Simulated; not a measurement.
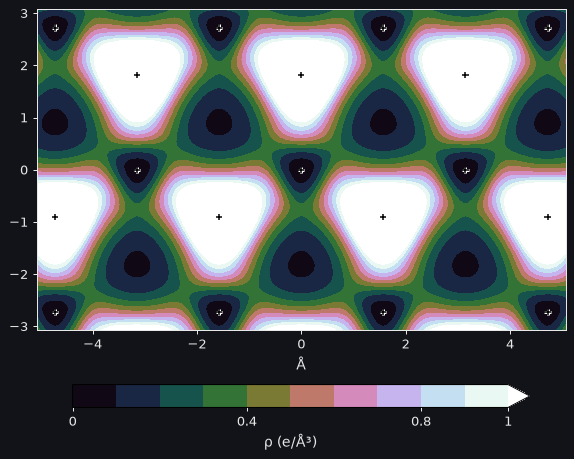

The valence electron density on a plane through atoms (crosses mark nuclei in the plane).

Method: DFT, r2SCAN+rVV10, plane waves, PAW.

Candidates:
A. MgSe, a = 5.93 Å, b = 5.93 Å, c = 5.93 Å, α = 90.00°, β = 90.00°, γ = 90.00°. Space group F-43m; a structure from a database of computed crystals, not necessarily the ambient phase; started from the database structure prototype, which need not be the ambient phase.
B. SiC, a = 3.15 Å, b = 3.15 Å, c = 4.81 Å, α = 90.00°, β = 90.00°, γ = 120.00°. Space group P6₃/mmc; started from the h-MgO (five-fold) prototype, which need not be the ambient phase.

Q: Which system is this?

A: Candidate B: SiC on the (001) plane of the conventional cell, which holds Si and C. Si–C (1.82 Å): the density is about 0.99 e/Å³ at the midpoint.

Run times: of two timed runs behind this (r2SCAN+rVV10 single point; inputs of 2 to 4 atoms), the shorter took 3.7 s of wall time and the longer 4.1 s, on 2 threads of AMD EPYC 7R13 (Zen 3). The hosts were shared, so the times are rough. The program was a development build.
